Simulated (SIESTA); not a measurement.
# A series of single points on ZnSe

System: ZnSe (F-43m, 2 atoms in the cell).
Method: Kohn-Sham DFT of a periodic cell, LDA, PseudoDojo 0.4 standard, converted to PSML, no spin polarisation (SIESTA 5.4.2).

The 7 runs differ only in the geometry, by an even scaling of the cell at fixed fractional positions. The structure derives from an entry of the Crystallography Open Database.

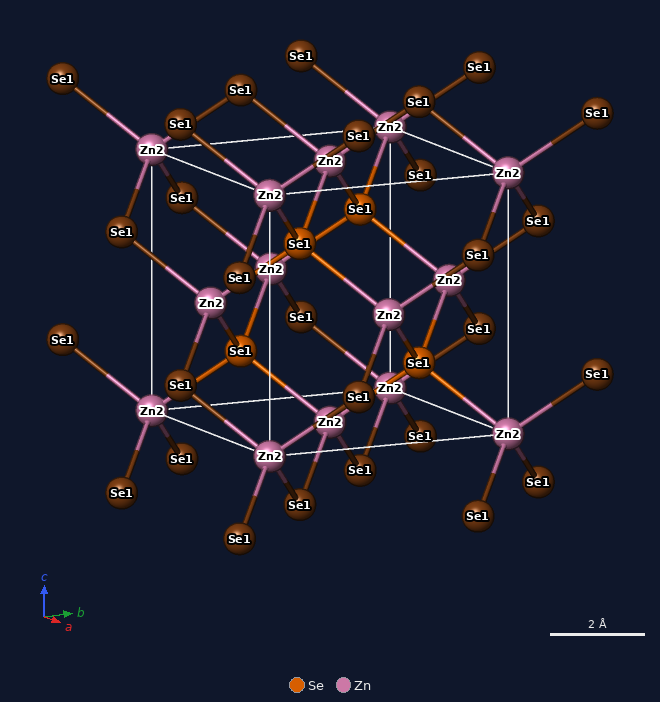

Figure 1. The structure of run 4 (ball-and-stick view of the cell 4 times as large as that of the calculation, set on its symmetry axes, seen slightly off an axis; neighbours outside the cell are drawn fainter; atoms are numbered from 1 in the order of the input). An atom can appear more than once, as a periodic image.

## Input of run 4
```
SystemName                      Stilleite
SystemLabel                     ZnSe
NumberOfSpecies                 2
NumberOfAtoms                   2
%block ChemicalSpeciesLabel
  1  34 Se
  2  30 Zn
%endblock ChemicalSpeciesLabel

LatticeConstant                 1.0 Ang
%block LatticeVectors
     0.0000000000     2.8338000000     2.8338000000
     2.8338000000     0.0000000000     2.8338000000
     2.8338000000     2.8338000000     0.0000000000
%endblock LatticeVectors
AtomicCoordinatesFormat         Fractional
%block AtomicCoordinatesAndAtomicSpecies
     0.7500000000     0.7500000000     0.7500000000  1  Se
     0.0000000000     0.0000000000     0.0000000000  2  Zn
%endblock AtomicCoordinatesAndAtomicSpecies

%block kgrid.MonkhorstPack
    8   0   0  0.0
    0   8   0  0.0
    0   0   8  0.0
%endblock kgrid.MonkhorstPack
XC.Functional                   LDA
XC.Authors                      PW92
PAO.BasisSize                   DZP
PAO.EnergyShift                 0.003 Ry
Mesh.Cutoff                     800 Ry
OccupationFunction              FD
ElectronicTemperature           0.05 eV
MaxSCFIterations                120
SCF.MustConverge                false
SCF.Mixer.Method                Pulay
SCF.Mixer.Weight                0.25
SCF.Mixer.History               8
SCF.DM.Tolerance                5.0e-05
SCF.H.Tolerance                 1.0e-03 eV
WriteForces                     true
Charge.Mulliken                 end
%block PAO.Basis
  Se 4
  n=4 0 2
    5.129 0.000
  n=4 1 2
    6.695 0.000
  n=3 2 2
    2.657 0.000
  n=4 2 1
    6.695
  Zn 5
  n=3 0 2
    2.281 0.000
  n=4 0 2
    6.292 0.000
  n=3 1 2
    2.537 0.000
  n=4 1 1
    6.292
  n=3 2 2
    4.164 0.000
%endblock PAO.Basis
```

Command:
```bash
siesta < ZnSe.fdf > ZnSe.out 2>&1
```

Lattice vectors (Å) and fractional positions of run 4:
```
   0.000000    2.833800    2.833800
   2.833800    0.000000    2.833800
   2.833800    2.833800    0.000000
Se  0.750000  0.750000  0.750000
Zn  0.000000  0.000000  0.000000
```

Run 3 differs from it as follows:
```diff
-     0.0000000000     2.8338000000     2.8338000000
-     2.8338000000     0.0000000000     2.8338000000
-     2.8338000000     2.8338000000     0.0000000000
+     0.0000000000     2.8147806350     2.8147806350
+     2.8147806350     0.0000000000     2.8147806350
+     2.8147806350     2.8147806350     0.0000000000
```

## Results, with one run withheld

| run | volume per atom (Å³) | free energy per atom, from the lowest run given (meV) | pressure (GPa) | gap on the mesh (eV) |
| --- | --- | --- | --- | --- |
| 1 | 21.391 | 1.78 | 1.53 | 1.69 |
| 2 | 21.846 | 0.00 | −0.19 | 1.56 |
| 3 | 22.301 | ? | ? | ? |
| 4 | 22.757 | 9.46 | −3.03 | 1.34 |
| 5 | 23.212 | 19.72 | −4.15 | 1.24 |
| 6 | 23.667 | 33.01 | −5.17 | 1.14 |
| 7 | 24.122 | 49.00 | −6.07 | 1.05 |

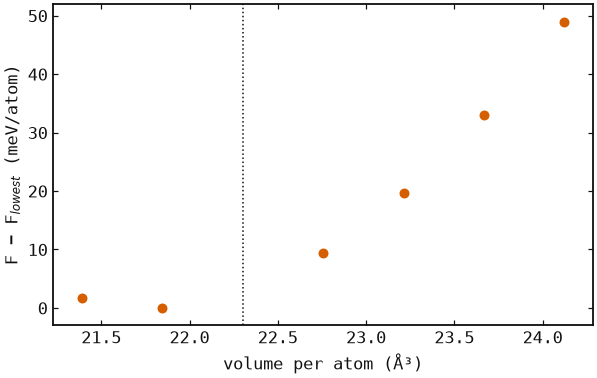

Figure 2. Free energy per atom of the runs given; the dotted line marks run 3.

Fit the runs given and predict run 3.

A cubic polynomial in V^(−2/3) (the Birch–Murnaghan form), fitted to the 6 runs given, misses them by at most 0.02 meV per atom. With x = V^(−2/3) − 0.12437 Å⁻², it reads F = 10.292 − 5368.5 x + 6.8417e+05 x² + 3.3501e+06 x³ (meV per atom). At run 3 it gives 2.73 meV per atom, and the run itself gives 2.73. The slope of the fit gives a pressure −dF/dV of −1.70 GPa there, and the run prints −1.70 GPa. The fit has its minimum at 21.789 Å³ per atom, where V d²F/dV² gives 77.6 GPa: the bulk modulus at this level, since symmetry fixes the shape and the positions. The gap on the mesh goes, without turning, from 1.69 eV in run 1 to 1.05 eV in run 7; run 3 has 1.45 eV. These are gaps of this functional on this mesh, which can miss the band edges; they aren't the measured gap.

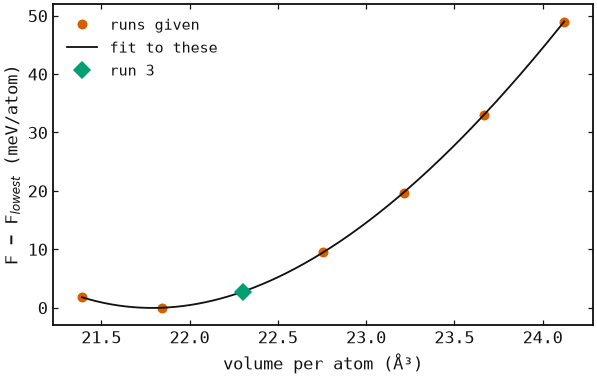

Figure 3. The fit and the withheld run.

## Some lines of the output (run 3)
```
[...]
outcell: Cell volume (Ang**3)        :     44.6030
stepf: Fermi-Dirac step function
siesta: Etot    =     -8972.227684
siesta: FreeEng =     -8972.228189
        iscf     Eharris(eV)        E_KS(eV)     FreeEng(eV)     dDmax    Ef(eV) dHmax(eV)
siesta: E_KS(eV) =            -8982.4626
siesta: E_KS - E_eggbox =     -8982.4626
siesta: Etot    =     -8982.462604
siesta: FreeEng =     -8982.462604
siesta:         Fermi =      -3.457413
siesta: Cell volume =         44.602958 Ang**3
    Orbital volume contribution        =           1.213944 eV
```

Notes: Points of doubt noted for this run: mulliken charges of long orbitals; valence orbitals made in semicore potential. With a small basis of atomic orbitals these values can differ much from converged plane-wave results.

Cost: 7 timed runs behind this (LDA single point; inputs of 2 atoms) took 32 to 38 s of wall time each (median 37 s), on one thread of Intel Xeon Platinum 8375C (Ice Lake). The hosts were shared with other jobs.
